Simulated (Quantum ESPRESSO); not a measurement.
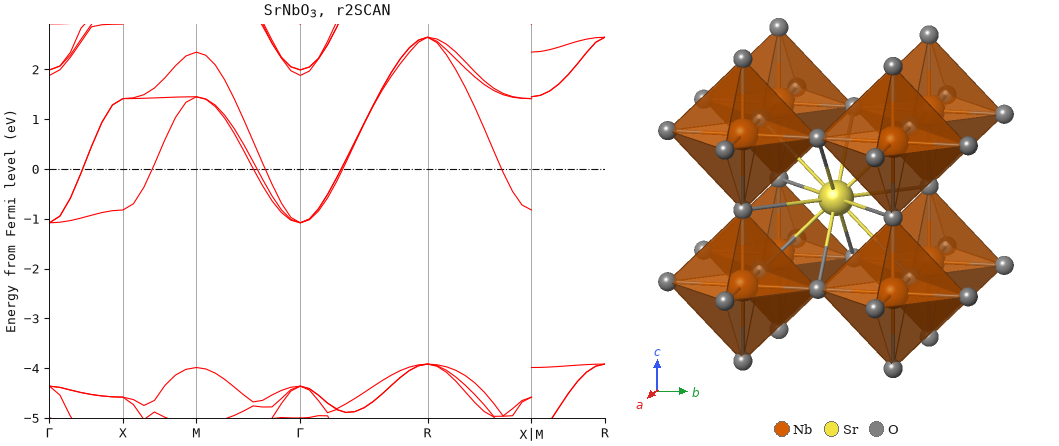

Band structure, beside the structure. Energies are counted from the Fermi level.

System: cubic perovskite-type SrNbO3, space group Pm-3m (No. 221), 5 atoms in the cell.

Space group Pm-3m (No. 221). a = 4.070 Å, b = 4.070 Å, c = 4.070 Å, α = 90.00°, β = 90.00°, γ = 90.00°
| atom | site | symmetry | x | y | z |
| --- | --- | --- | --- | --- | --- |
| Nb | 1a | m-3m | 0.0000 | 0.0000 | 0.0000 |
| Sr | 1b | m-3m | 0.5000 | 0.5000 | 0.5000 |
| O | 3d | 4/mm.m | 0.5000 | 0.0000 | 0.0000 |

Computed with Quantum ESPRESSO: r2SCAN, SG15 PBE 1.2, no spin polarisation, no spin-orbit coupling, 5×5×5 k mesh, 1197 eV cutoff, Fermi-Dirac smearing of 0.05 eV.

Is there a gap at the Fermi level?

A metal: 3 bands cross the Fermi level along this path.

Which levels at M lie nearest to the Fermi level?

At M the nearest levels lie 3.98 eV below and 1.45 eV above the Fermi level.

On which lines of the path do bands cross the Fermi level?

Bands cross the Fermi level on Γ–X, X–M, M–Γ, Γ–R and R–X, and not on M–R.

The k mesh is coarse. The potentials were made for another functional. An odd number of electrons without spin polarisation forces a metal. The cell is at −4 GPa in this functional. The cell comes from a database of computed structures, and whether it is the stable form of this composition wasn't checked. Bands are joined in order of energy, so crossings between the computed points show as kinks or gaps.

A run of the r2SCAN band structure behind this (5 atoms in its input) took 5.2 min of wall time on 4 MPI ranks of AMD EPYC 7R43 (Zen 3). The host was shared with other jobs, which can slow a run. The version of Quantum ESPRESSO was 7.5.
